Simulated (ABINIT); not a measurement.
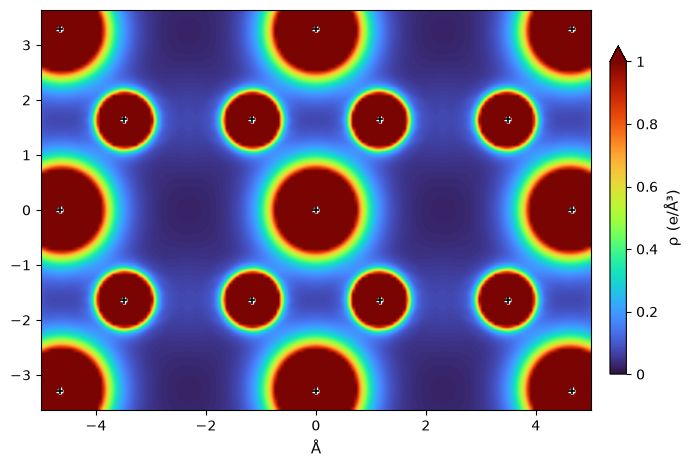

The valence pseudo-density on a plane through atoms (crosses mark nuclei in the plane).

The calculation used Kohn-Sham DFT of a periodic cell, PBE, JTH PAW PBE v2.0 in ABINIT.

Candidates:
A. C, a = 2.47 Å, b = 2.47 Å, c = 4.12 Å, α = 90.00°, β = 90.00°, γ = 120.00°. Space group P6₃/mmc; computed pressure about 21 GPa in this cell.
B. Li₂O, a = 4.65 Å, b = 4.65 Å, c = 4.65 Å, α = 90.00°, β = 90.00°, γ = 90.00°. Space group Fm-3m; a cell that goes back to a database of computed crystals (as listed there, or changed since), not necessarily the ambient phase.
C. ZnO, a = 3.25 Å, b = 3.25 Å, c = 5.21 Å, α = 90.00°, β = 90.00°, γ = 120.00°. Space group P6₃mc; computed pressure about 4 GPa in this cell.

Question: Which candidate gave the map?

Answer: Candidate B: Li₂O on the (011) plane of the conventional cell, which holds O and Li. Li–O (2.02 Å): ρ is about 0.35 e/Å³ halfway.

Cost: 3 timed runs behind this (PBE single point; inputs of 3 to 4 atoms) took 13 s to 2.3 min of wall time each, on one thread of Arm Neoverse V2. Launch command: `abinit run.abi > log 2>&1`. The hosts were shared with other jobs.
